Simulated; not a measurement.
# Zr7TiO16: field-gradient calculation (part 2 of 2)

Zr7TiO16 (defect cell, 24 atoms in the cell); DFT, PBE, plane waves, PAW, no spin polarisation; cutoff 600 eV, 3×3×3 k-mesh, Fermi–Dirac smearing of 0.025 eV. The structure derives from an entry of the Crystallography Open Database.

Geometry of the input (Å; fractional positions):
```
0.0000  5.0700  5.0700
5.0700  0.0000  5.0700
5.0700  5.0700  0.0000
Ti 0.0000  0.0000  0.0000
Zr -0.0000  0.0000  0.5000
Zr -0.0000  0.5000  0.0000
Zr -0.0000  0.5000  0.5000
Zr 0.5000  -0.0000  0.0000
Zr 0.5000  0.0000  0.5000
Zr 0.5000  0.5000  0.0000
Zr 0.5000  0.5000  0.5000
O  0.1250  0.1250  0.1250
O  0.1250  0.1250  0.6250
O  0.1250  0.6250  0.1250
O  0.1250  0.6250  0.6250
O  0.6250  0.1250  0.1250
O  0.6250  0.1250  0.6250
O  0.6250  0.6250  0.1250
O  0.6250  0.6250  0.6250
O  0.3750  0.3750  0.3750
O  0.3750  0.3750  0.8750
O  0.3750  0.8750  0.3750
O  0.3750  0.8750  0.8750
O  0.8750  0.3750  0.3750
O  0.8750  0.3750  0.8750
O  0.8750  0.8750  0.3750
O  0.8750  0.8750  0.8750
```

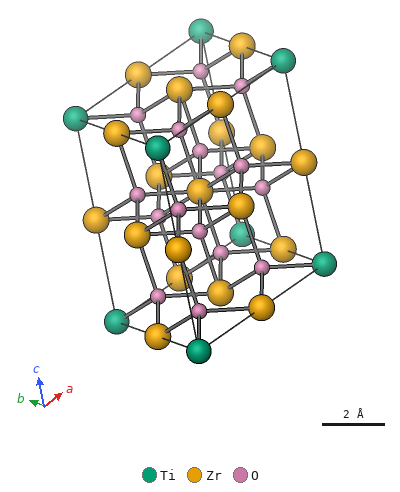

The structure as given in the input (ball-and-stick view of the cell of the calculation, seen slightly off an axis).

The program's output, continued
```
  k-point 0: bands = ["-45.7912", "-36.0934", "-36.0444", "-36.0218", "-36.0218", "-36.0218", "-36.0053", "-36.0053", "-21.9253", "-21.9253", "-21.9253", "-14.6720", "-14.6720", "-14.6720", "-14.6272", "-14.4479", "-14.4479", "-14.4479", "-14.0701", "-14.0701", "-14.0701", "-14.0613", "-14.0613", "-14.0613", "-13.9777", "-13.9777", "-13.9584", "-13.9584", "-13.9584", "-13.9237", "-13.9237", "-13.9237", "-6.3085", "-5.3334", "-5.3067", "-5.3067", "-5.3067", "-4.8770", "-4.8770", "-4.8770", "-4.2514", "-4.2514", "-4.2514", "-4.0998", "-4.0998", "-4.0998", "-4.0232", "-3.6575", "5.8759", "6.0557", "6.0557", "6.7189", "6.7189", "6.7189", "7.6897", "7.6897", "7.6897", "7.7783", "7.7783", "7.8094", "7.8094", "7.8094", "8.5959", "8.5959", "8.5959", "8.8328", "8.8328", "8.8328", "9.3070", "9.3618", "9.3618", "9.3618", "9.4689", "9.4911", "9.4911", "9.4911", "10.1948", "10.1948", "10.1948", "10.3063", "10.3063", "10.3649", "10.3649", "10.3649", "10.4321", "10.4321", "10.4321", "10.4401", "10.4401", "10.4401", "11.4336", "11.4336", "11.4336", "11.9589", "11.9589", "12.0562", "13.6269", "13.6269", "14.9197", "14.9197", "14.9197", "15.4725", "15.4725", "15.6919", "15.8351", "15.8351", "16.0194", "16.0194", "16.0194", "16.3583", "16.3583", "16.3583", "16.5463", "16.5463", "16.7741", "17.9679", "17.9679", "17.9679", "18.1631", "18.6342"]
  k-point 1: bands = ["-45.7912", "-36.0886", "-36.0416", "-36.0296", "-36.0177", "-36.0177", "-36.0094", "-36.0094", "-21.9251", "-21.9251", "-21.9247", "-14.5862", "-14.5862", "-14.5713", "-14.5462", "-14.4003", "-14.3675", "-14.3675", "-14.1597", "-14.1393", "-14.1393", "-14.1054", "-14.0898", "-14.0898", "-14.0503", "-14.0503", "-14.0438", "-13.9853", "-13.9687", "-13.9687", "-13.9375", "-13.9375", "-5.9524", "-5.3889", "-5.1033", "-5.0531", "-5.0531", "-4.8246", "-4.7368", "-4.7368", "-4.4493", "-4.4493", "-4.3491", "-4.2810", "-4.2810", "-4.2149", "-4.1913", "-3.9101", "6.4077", "6.5911", "6.5911", "6.9693", "6.9693", "7.3550", "7.4244", "7.4244", "7.4520", "7.5392", "7.5392", "7.9483", "7.9751", "7.9751", "8.3094", "8.3119", "8.3119", "8.4563", "8.4563", "8.4812", "8.5148", "8.6123", "8.6123", "8.7755", "9.8596", "10.1049", "10.1049", "10.2106", "10.2836", "10.2836", "10.3663", "10.3944", "10.3944", "10.4275", "10.4275", "10.4452", "10.5478", "10.6752", "10.6752", "10.6794", "10.7208", "10.7208", "10.8341", "10.9785", "10.9785", "11.3588", "11.3588", "11.4470", "13.7752", "13.7752", "15.0700", "15.0700", "15.1111", "15.8631", "15.8631", "15.9950", "16.0749", "16.0749", "16.1639", "16.1639", "16.2367", "16.3881", "16.3881", "16.4530", "16.5250", "16.5250", "16.6337", "18.2299", "18.2299", "18.2447", "18.3295", "18.5251"]
  k-point 2: bands = ["-45.7912", "-36.0871", "-36.0410", "-36.0219", "-36.0219", "-36.0219", "-36.0151", "-36.0052", "-21.9250", "-21.9250", "-21.9247", "-14.5400", "-14.5400", "-14.5135", "-14.5011", "-14.3945", "-14.3694", "-14.3694", "-14.1842", "-14.1842", "-14.1486", "-14.1233", "-14.1052", "-14.0838", "-14.0838", "-14.0731", "-14.0263", "-14.0263", "-13.9780", "-13.9614", "-13.9614", "-13.9588", "-5.8146", "-5.1046", "-5.1046", "-5.0736", "-5.0319", "-4.7768", "-4.7395", "-4.7395", "-4.6158", "-4.3907", "-4.3552", "-4.3552", "-4.2945", "-4.2945", "-4.2880", "-4.0091", "6.4800", "6.6397", "7.0331", "7.0331", "7.0456", "7.2291", "7.2291", "7.3652", "7.4016", "7.8071", "7.8196", "7.9013", "7.9013", "7.9969", "8.0682", "8.1404", "8.1770", "8.1770", "8.7617", "8.9235", "8.9438", "8.9438", "9.1105", "9.1105", "9.5472", "9.5664", "9.5664", "9.6345", "9.7030", "9.7659", "9.8450", "9.8450", "9.9032", "9.9887", "9.9887", "10.2655", "10.5267", "10.5332", "11.0484", "11.0822", "11.0822", "11.1505", "11.1593", "11.1593", "11.4634", "11.4634", "11.8131", "11.8752", "13.7313", "13.8265", "14.8307", "15.2356", "15.2356", "15.7906", "15.9041", "15.9041", "15.9326", "16.0710", "16.1430", "16.2687", "16.3767", "16.5180", "16.5488", "16.5767", "16.5767", "16.5832", "16.6949", "18.1736", "18.1736", "18.3235", "18.5388", "18.5388"]
  k-point 3: bands = ["-45.7912", "-36.0853", "-36.0348", "-36.0345", "-36.0206", "-36.0178", "-36.0119", "-36.0094", "-21.9250", "-21.9247", "-21.9247", "-14.4918", "-14.4670", "-14.4641", "-14.4181", "-14.3771", "-14.3374", "-14.2977", "-14.2942", "-14.2904", "-14.2503", "-14.1555", "-14.1214", "-14.1160", "-14.0414", "-14.0376", "-14.0296", "-14.0199", "-14.0156", "-14.0037", "-13.9820", "-13.9510", "-5.4901", "-5.2860", "-5.2017", "-4.8383", "-4.8245", "-4.7404", "-4.7080", "-4.6836", "-4.6294", "-4.4851", "-4.4822", "-4.4316", "-4.3893", "-4.3212", "-4.3138", "-4.1778", "6.8736", "7.1248", "7.1264", "7.1964", "7.2759", "7.3374", "7.4106", "7.4135", "7.4357", "7.4769", "7.5613", "7.6014", "7.6683", "7.8688", "7.8982", "8.2175", "8.3292", "8.3768", "8.4885", "8.5658", "8.5663", "8.9089", "8.9473", "8.9678", "9.1129", "9.1236", "9.3052", "9.6906", "9.7272", "9.7500", "10.0305", "10.0993", "10.1808", "10.4293", "10.4369", "10.7719", "10.8252", "10.8255", "10.9872", "11.0209", "11.0442", "11.0994", "11.1335", "11.1727", "11.2053", "11.2230", "11.3606", "11.4876", "13.7947", "13.8562", "14.9754", "15.1907", "15.2390", "15.8898", "16.0940", "16.1226", "16.1335", "16.1457", "16.3036", "16.3149", "16.3589", "16.4379", "16.4468", "16.4544", "16.5703", "16.6074", "16.7055", "18.3103", "18.4881", "18.4893", "18.7205", "18.8610"]
--- Löwdin populations: 24 sites ---
  site symbol       q [e]
     0     Ti     10.5482
     1     Zr     10.5291
     2     Zr     10.5291
     3     Zr     10.5291
     4     Zr     10.5291
     5     Zr     10.5291
     6     Zr     10.5291
     7     Zr     10.5261
     8      O      6.6853
     9      O      6.6853
    10      O      6.6853
    11      O      6.6826
    12      O      6.6853
    13      O      6.6826
    14      O      6.6826
    15      O      6.6826
    16      O      6.6826
    17      O      6.6826
    18      O      6.6826
    19      O      6.6853
    20      O      6.6826
    21      O      6.6853
    22      O      6.6853
    23      O      6.6853
  spilling = 0.004205 (of n_electrons = 192.000000)
```

File populations.tsv
```
# site	symbol	l	j	q
# orbitals = lowdin
# n_electrons = 192.000000
# spilling = 0.004205
0	Ti	0_3S	-	1.942669
0	Ti	0_4S	-	0.445063
0	Ti	1_3P	-	5.991520
0	Ti	2_3D	-	2.168958
1	Zr	0_4S	-	1.952827
1	Zr	0_5S	-	0.421691
1	Zr	1_4P	-	5.983537
1	Zr	2_4D	-	2.171091
2	Zr	0_4S	-	1.952827
2	Zr	0_5S	-	0.421691
2	Zr	1_4P	-	5.983537
2	Zr	2_4D	-	2.171091
3	Zr	0_4S	-	1.952827
3	Zr	0_5S	-	0.421691
3	Zr	1_4P	-	5.983537
3	Zr	2_4D	-	2.171091
4	Zr	0_4S	-	1.952827
4	Zr	0_5S	-	0.421691
4	Zr	1_4P	-	5.983537
4	Zr	2_4D	-	2.171091
5	Zr	0_4S	-	1.952827
5	Zr	0_5S	-	0.421691
5	Zr	1_4P	-	5.983537
5	Zr	2_4D	-	2.171091
6	Zr	0_4S	-	1.952827
6	Zr	0_5S	-	0.421691
6	Zr	1_4P	-	5.983537
6	Zr	2_4D	-	2.171091
7	Zr	0_4S	-	1.951252
7	Zr	0_5S	-	0.419503
7	Zr	1_4P	-	5.983086
7	Zr	2_4D	-	2.172293
8	O	0_2S	-	1.738426
8	O	1_2P	-	4.946867
9	O	0_2S	-	1.738426
9	O	1_2P	-	4.946867
10	O	0_2S	-	1.738426
10	O	1_2P	-	4.946867
11	O	0_2S	-	1.716965
11	O	1_2P	-	4.965681
12	O	0_2S	-	1.738426
12	O	1_2P	-	4.946867
13	O	0_2S	-	1.716965
13	O	1_2P	-	4.965681
14	O	0_2S	-	1.716965
14	O	1_2P	-	4.965681
15	O	0_2S	-	1.716965
15	O	1_2P	-	4.965681
16	O	0_2S	-	1.716965
16	O	1_2P	-	4.965681
17	O	0_2S	-	1.716965
17	O	1_2P	-	4.965681
18	O	0_2S	-	1.716965
18	O	1_2P	-	4.965681
19	O	0_2S	-	1.738426
19	O	1_2P	-	4.946867
20	O	0_2S	-	1.716965
20	O	1_2P	-	4.965681
21	O	0_2S	-	1.738426
21	O	1_2P	-	4.946867
22	O	0_2S	-	1.738426
22	O	1_2P	-	4.946867
23	O	0_2S	-	1.738426
23	O	1_2P	-	4.946867
```

File rho_z.tsv
```
# z_ang	rho[e/angstrom^3]
# format = dft-planar-average/11
# lattice	0.000000000	5.070000000	5.070000000
# lattice	5.070000000	0.000000000	5.070000000
# lattice	5.070000000	5.070000000	0.000000000
# sites	24
# site	22	0.000000000	0.000000000	0.000000000
# site	40	2.535000000	2.535000000	0.000000000
# site	40	2.535000000	0.000000000	2.535000000
# site	40	5.070000000	2.535000000	2.535000000
# site	40	0.000000000	2.535000000	2.535000000
# site	40	2.535000000	5.070000000	2.535000000
# site	40	2.535000000	2.535000000	5.070000000
# site	40	5.070000000	5.070000000	5.070000000
# site	8	1.267500000	1.267500000	1.267500000
# site	8	3.802500000	3.802500000	1.267500000
# site	8	3.802500000	1.267500000	3.802500000
# site	8	6.337500000	3.802500000	3.802500000
# site	8	1.267500000	3.802500000	3.802500000
# site	8	3.802500000	6.337500000	3.802500000
# site	8	3.802500000	3.802500000	6.337500000
# site	8	6.337500000	6.337500000	6.337500000
# site	8	3.802500000	3.802500000	3.802500000
# site	8	6.337500000	6.337500000	3.802500000
# site	8	6.337500000	3.802500000	6.337500000
# site	8	8.872500000	6.337500000	6.337500000
# site	8	3.802500000	6.337500000	6.337500000
# site	8	6.337500000	8.872500000	6.337500000
# site	8	6.337500000	6.337500000	8.872500000
# site	8	8.872500000	8.872500000	8.872500000
0.000000	1.005286e0
0.119501	1.006428e0
0.239002	1.008994e0
0.358503	1.008921e0
0.478004	9.990932e-1
0.597505	9.734290e-1
0.717006	9.296195e-1
0.836507	8.687745e-1
0.956008	7.932657e-1
1.075509	7.044488e-1
1.195010	6.044480e-1
1.314512	5.006129e-1
1.434013	4.057260e-1
1.553514	3.329478e-1
1.673015	2.896514e-1
1.792516	2.758037e-1
1.912017	2.898870e-1
2.031518	3.336440e-1
2.151019	4.073931e-1
2.270520	5.041989e-1
2.390021	6.116520e-1
2.509522	7.173548e-1
2.629023	8.126199e-1
2.748524	8.923052e-1
2.868025	9.520066e-1
2.987526	9.876726e-1
3.107027	9.984938e-1
3.226528	9.892427e-1
3.346029	9.702624e-1
3.465530	9.536136e-1
3.585031	9.472847e-1
3.704532	9.536136e-1
3.824033	9.702624e-1
3.943535	9.892427e-1
4.063036	9.984938e-1
4.182537	9.876726e-1
4.302038	9.520066e-1
4.421539	8.923052e-1
4.541040	8.126199e-1
4.660541	7.173548e-1
4.780042	6.116520e-1
4.899543	5.041989e-1
5.019044	4.073931e-1
5.138545	3.336440e-1
5.258046	2.898870e-1
5.377547	2.758037e-1
5.497048	2.896514e-1
5.616549	3.329478e-1
5.736050	4.057260e-1
5.855551	5.006129e-1
5.975052	6.044480e-1
6.094553	7.044488e-1
6.214054	7.932657e-1
6.333555	8.687745e-1
6.453056	9.296195e-1
6.572558	9.734290e-1
6.692059	9.990932e-1
6.811560	1.008921e0
6.931061	1.008994e0
7.050562	1.006428e0
```

File v_z.tsv
```
# z_ang	v_es[eV]	v_tot[eV]
# format = dft-planar-average/11
# xc	pbe
# density_cutoff_ev	2400.0442668961414
# datasets	Ti=:simpson_from_first_knot:soft	Zr=:simpson_from_first_knot:soft	O=:simpson_from_first_knot:soft
# lattice	0.000000000	5.070000000	5.070000000
# lattice	5.070000000	0.000000000	5.070000000
# lattice	5.070000000	5.070000000	0.000000000
# sites	24
# site	22	0.000000000	0.000000000	0.000000000
# site	40	2.535000000	2.535000000	0.000000000
# site	40	2.535000000	0.000000000	2.535000000
# site	40	5.070000000	2.535000000	2.535000000
# site	40	0.000000000	2.535000000	2.535000000
# site	40	2.535000000	5.070000000	2.535000000
# site	40	2.535000000	2.535000000	5.070000000
# site	40	5.070000000	5.070000000	5.070000000
# site	8	1.267500000	1.267500000	1.267500000
# site	8	3.802500000	3.802500000	1.267500000
# site	8	3.802500000	1.267500000	3.802500000
# site	8	6.337500000	3.802500000	3.802500000
# site	8	1.267500000	3.802500000	3.802500000
# site	8	3.802500000	6.337500000	3.802500000
# site	8	3.802500000	3.802500000	6.337500000
# site	8	6.337500000	6.337500000	6.337500000
# site	8	3.802500000	3.802500000	3.802500000
# site	8	6.337500000	6.337500000	3.802500000
# site	8	6.337500000	3.802500000	6.337500000
# site	8	8.872500000	6.337500000	6.337500000
# site	8	3.802500000	6.337500000	6.337500000
# site	8	6.337500000	8.872500000	6.337500000
# site	8	6.337500000	6.337500000	8.872500000
# site	8	8.872500000	8.872500000	8.872500000
0.000000	1.685941e-1	-1.345702e1
0.119501	-4.137159e-4	-1.361726e1
0.239002	-2.155062e-1	-1.380837e1
0.358503	-1.582193e-1	-1.365236e1
0.478004	2.622858e-1	-1.301409e1
0.597505	1.033741e0	-1.192125e1
0.717006	2.135760e0	-1.037481e1
0.836507	3.533914e0	-8.453735e0
0.956008	5.137413e0	-6.291308e0
1.075509	6.834131e0	-4.007446e0
1.195010	8.538570e0	-1.828392e0
1.314512	1.017876e1	1.224037e-1
1.434013	1.170875e1	1.958741e0
1.553514	1.308686e1	3.664537e0
1.673015	1.417362e1	4.949659e0
1.792516	1.461737e1	5.437091e0
1.912017	1.411327e1	4.884323e0
2.031518	1.296570e1	3.526481e0
2.151019	1.152558e1	1.736324e0
2.270520	9.930788e0	-1.641639e-1
2.390021	8.228448e0	-2.204031e0
2.509522	6.470301e0	-4.504295e0
2.629023	4.704532e0	-6.896001e0
2.748524	2.990504e0	-9.195090e0
2.868025	1.438425e0	-1.129303e1
2.987526	1.530986e-1	-1.303353e1
3.107027	-8.104388e-1	-1.433344e1
3.226528	-1.410294e0	-1.515664e1
3.346029	-1.613991e0	-1.546213e1
3.465530	-1.495019e0	-1.536959e1
3.585031	-1.359542e0	-1.523952e1
3.704532	-1.495019e0	-1.536959e1
3.824033	-1.613991e0	-1.546213e1
3.943535	-1.410294e0	-1.515664e1
4.063036	-8.104388e-1	-1.433344e1
4.182537	1.530986e-1	-1.303353e1
4.302038	1.438425e0	-1.129303e1
4.421539	2.990504e0	-9.195090e0
4.541040	4.704532e0	-6.896001e0
4.660541	6.470301e0	-4.504295e0
4.780042	8.228448e0	-2.204031e0
4.899543	9.930788e0	-1.641639e-1
5.019044	1.152558e1	1.736324e0
5.138545	1.296570e1	3.526481e0
5.258046	1.411327e1	4.884323e0
5.377547	1.461737e1	5.437091e0
5.497048	1.417362e1	4.949659e0
5.616549	1.308686e1	3.664537e0
5.736050	1.170875e1	1.958741e0
5.855551	1.017876e1	1.224037e-1
5.975052	8.538570e0	-1.828392e0
6.094553	6.834131e0	-4.007446e0
6.214054	5.137413e0	-6.291308e0
6.333555	3.533914e0	-8.453735e0
6.453056	2.135760e0	-1.037481e1
6.572558	1.033741e0	-1.192125e1
6.692059	2.622858e-1	-1.301409e1
6.811560	-1.582193e-1	-1.365236e1
6.931061	-2.155062e-1	-1.380837e1
7.050562	-4.137159e-4	-1.361726e1
```

Key numbers

| quantity | value |
| --- | --- |
| outcome | converged |
| electrons treated | 192 |
| free energy | −40904.1067 eV |
| Fermi energy | 12.833 eV |
| gap on the k-point mesh | 1.57 eV |
| pressure | 2.61 GPa |
| field gradient V_zz (10²¹ V/m²) | Ti 0.0000, Zr −0.39, Zr −0.39, Zr −0.39, Zr −0.39, Zr −0.39, Zr −0.39, Zr 0.0000 (the first 8 of 24 sites) |
| largest force (length of the vector) | 0.897 eV/Å |
| hardware | 1 thread of an x86-64 CPU, shared host |
| wall time | 9.7 s |
| peak memory | 1 GiB |

Notes

Settings noted for this run: scf.occupations.method = "fermi_dirac", scf.occupations.width = 0.025, scf.lower_state_search = "light", basis.ecutwfc = "44.1 Ry". Warnings of the run: the field gradients leave out spin–orbit coupling.
